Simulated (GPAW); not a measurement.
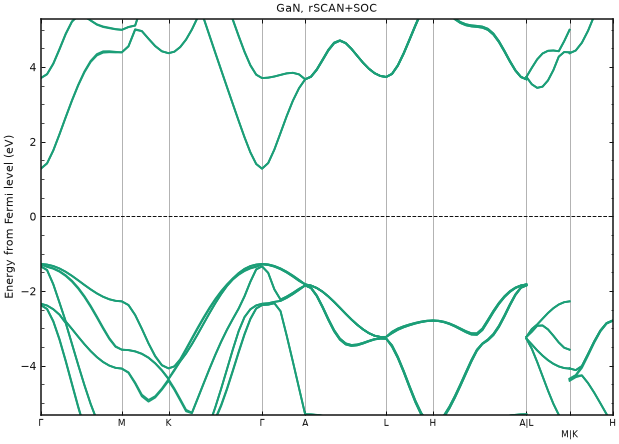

Band structure. Energies are counted from the Fermi level.

Q: Which Bravais lattice do the labels of the path belong to?

A: A hexagonal (primitive) lattice: the path Γ–M–K–Γ–A–L–H–A|L–M|K–H runs through the special points of its Brillouin zone.

System: wurtzite GaN, space group P6_3mc (No. 186), 4 atoms in the cell.

```cif
data_structure
_symmetry_space_group_name_H-M 'P6_3mc'
_symmetry_Int_Tables_number 186
_cell_length_a 3.1800
_cell_length_b 3.1800
_cell_length_c 5.1660
_cell_angle_alpha 90.000
_cell_angle_beta 90.000
_cell_angle_gamma 120.000
_cell_volume 45.24
loop_
_atom_site_label
_atom_site_type_symbol
_atom_site_symmetry_multiplicity
_atom_site_Wyckoff_symbol
_atom_site_fract_x
_atom_site_fract_y
_atom_site_fract_z
_atom_site_occupancy
Ga1 Ga 2 b 0.66667 0.33333 0.50000 1
N1 N 2 b 0.66667 0.33333 0.87500 1
```

GPAW 26.7.0; rSCAN, GPAW PAW data sets (gpaw-data 1.2.1), spin-orbit coupling, no magnetisation, 7×7×4 k mesh, 800 eV cutoff, Fermi-Dirac smearing of 0.05 eV.

Q: Read off the fundamental gap and say whether it is direct.

A: The bands leave a gap. The gap along this path is 2.55 eV and direct: both edges lie at Γ.

Q: What are the direct gaps at L, M and A?

A: The direct gaps are 6.96 eV at L, 6.67 eV at M and 5.49 eV at A.

Spin-orbit coupling was added after a scalar SCF, so levels and gaps hold it while energy, forces, pressure and moments don't. This program's spin-orbit splittings come out too wide for heavy elements. The PAW data sets were made with another functional. LDA, GGA and most meta-GGA functionals understate gaps. The cell is at 7 GPa in this functional. The potentials hold the d shell of Ga in the core, which widens gaps.

Cost: the rSCAN band structure behind this (4 atoms in its input) took 1.9 min (wall time) on one thread of AMD EPYC 9R14 (Zen 4). The host was shared, so the time is rough.
